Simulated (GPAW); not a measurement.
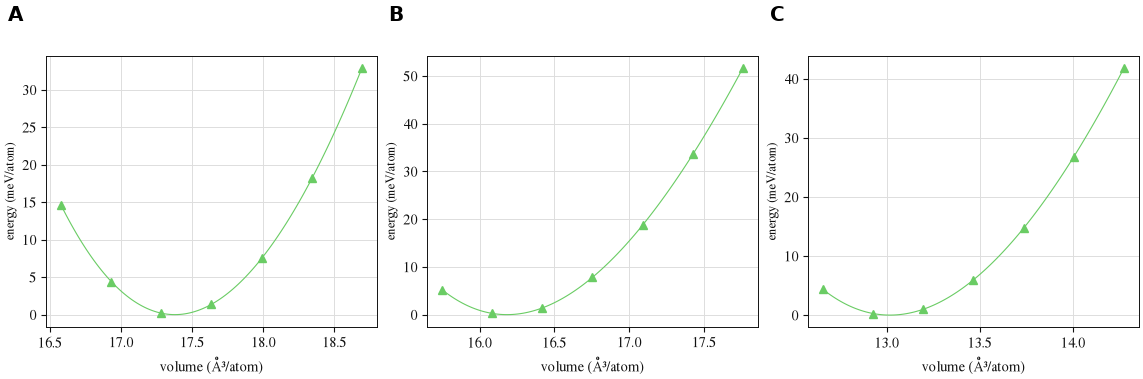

Each panel shows the energy against volume for one of these solids: AlAu, Pm-3m (No. 221); AlCu, Pm-3m (No. 221); Ti, P6_3/mmc (No. 194).

Calculation (GPAW 26.7.0): PAW DFT in plane waves, on a grid or in atomic orbitals, no spin polarisation; energies at scaled volumes of the given cell, shape and fractions fixed, counted from the fit's minimum, third-order Birch-Murnaghan fit. Level: r2SCAN.

> Which panel belongs to which solid?

A is Ti (energy from 0.22 meV/atom to 32.93 meV/atom, V0 17.38 Å³/atom, B0 118 GPa); B is AlAu (energy from 0.31 meV/atom to 51.69 meV/atom, V0 16.18 Å³/atom, B0 135 GPa); C is AlCu (energy from 0.27 meV/atom to 41.85 meV/atom, V0 13.02 Å³/atom, B0 133 GPa).

For AlAu, limits of the calculation: the fit and the printed pressures may not fully agree, or the minimum may lie near the end of the range; spin-orbit coupling left out, heavy elements.

For AlCu, limits of the calculation: the fit and the printed pressures may not fully agree, or the minimum may lie near the end of the range.

For Ti, limits of the calculation: the fit and the printed pressures may not fully agree, or the minimum may lie near the end of the range; the atomic fractions, and in a volume scan the shape, are frozen while scaling, which makes layered, chain and framework solids too stiff.

Cost: 3 timed runs behind this (r2SCAN equation of state; inputs of 2 atoms) took 3 to 6.8 min of wall time each, on one thread of Arm Neoverse V2. The hosts were shared with other jobs, which can slow a run.
